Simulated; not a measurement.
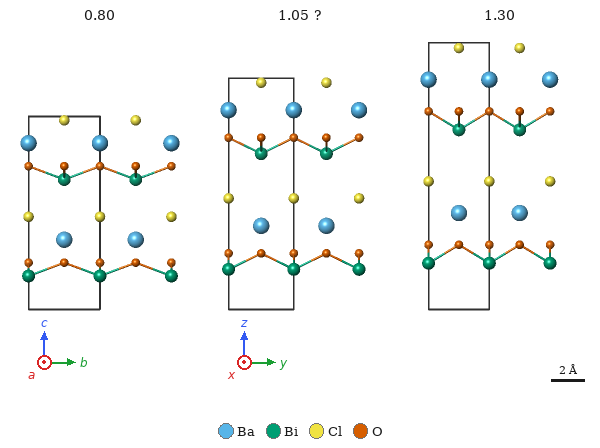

A scan of crystalline BaBiClO$_{2}$ (I4mm): the ratio of the cell's length along z to its lengths across, counted as 1 for the reference, is changed at fixed volume (a c/a path), with the atoms kept at their fractional coordinates. x, y and z are the Cartesian axes of the input. Style: ball-and-stick. Shown: the conventional cell (2 times the calculation's cell), repeated 2 × 2 × 1 with one cell outlined, along the a axis. Lengths and directions refer to the drawn axes.

Computed with an electronic-structure code, DFT PBE, scalar-relativistic, plane waves, PAW. Settings: plane-wave cutoff 420 eV; k-point mesh 10 × 10 × 10; occupations gaussian; smearing width 0.05 eV; no spin polarisation. Energies (free energies at the smearing named) are counted from the relaxed crystal.

```
axial ratio over its reference value  ΔE (meV/atom)
                                0.80          108.1
                                0.85           58.7
                                0.92           15.9
                                0.96            3.9
                                1.00            0.0
                                1.05              ?
                                1.10           22.2
                                1.20           85.7
                                1.30          188.1
```

Fill in the missing row.

Answer. A straight line between the two neighbours gives 11.1 meV/atom. A cubic through the four nearest rows (0.96, 1.00, 1.10, 1.20) gives, with Lagrange weights, (−0.2790)(3.9) + (0.8437)(0.0) + (0.4821)(22.2) + (−0.0469)(85.7) = 5.6 meV/atom. The calculation gives 5.6 meV/atom, so the cubic is right to the digits shown and the straight line 5.5 meV/atom too high, as the curve bends upwards here.

The whole profile:

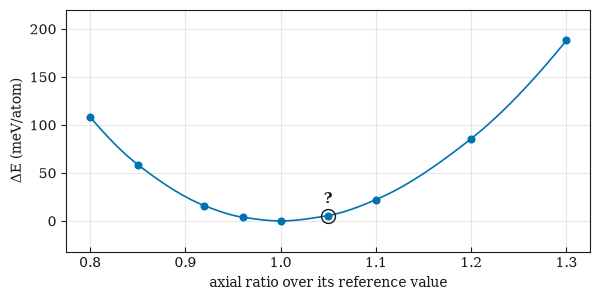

Timing: 9 of the runs behind this (PBE single point; inputs of 5 atoms) needed 32 to 45 s of wall time each (median 33 s), on one thread of Arm Neoverse V1. Launch command: `dft run input.yaml --threads 1 --pin off --max-ram 2560MiB --backend cpu --events-out ev --progress --plain --runs-dir out`. The hosts were shared, so the times are rough. The program was a development build.
